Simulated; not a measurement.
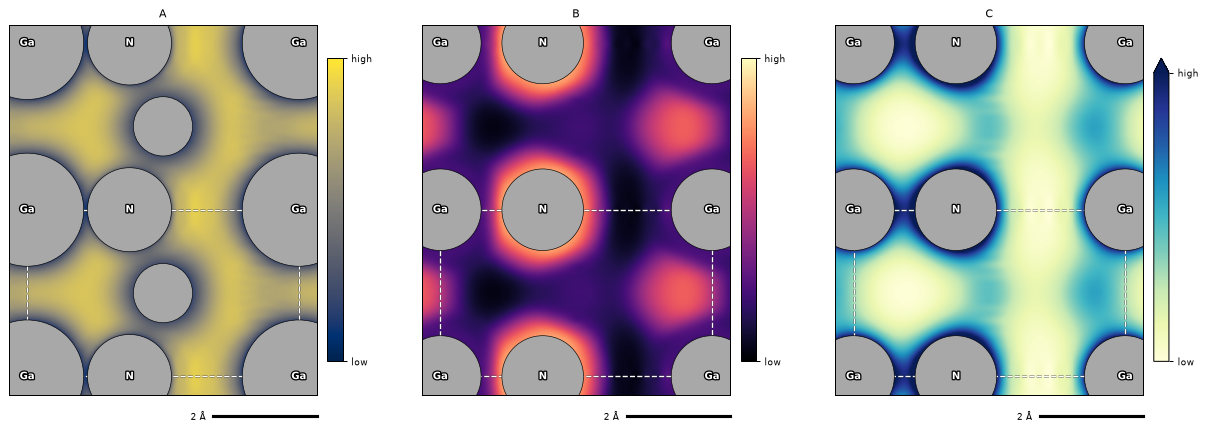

GaN: 3 fields on the (11̄0) plane of the conventional cell, with unlabelled colour scales. Grey discs cover the atomic cores.

Space group P6₃mc; a structure from a database of computed crystals, not necessarily the ambient phase.

The calculation used an electronic-structure code, DFT PBE, scalar-relativistic, plane waves, PAW.

### The panels show electron localisation function, electrostatic potential energy of an electron and valence pseudo-density in some order. Assign them.

Panel A: electrostatic potential energy of an electron (low next to the atoms, rising into the space between them). Panel B: electron localisation function. Panel C: valence pseudo-density.

A run of the PBE cell relaxation behind this (4 atoms in its input) took 63 s of wall time on one thread of Arm Neoverse V1, with a peak memory of 0.38 GiB. The host was shared, so the time is rough. The program was a development build.
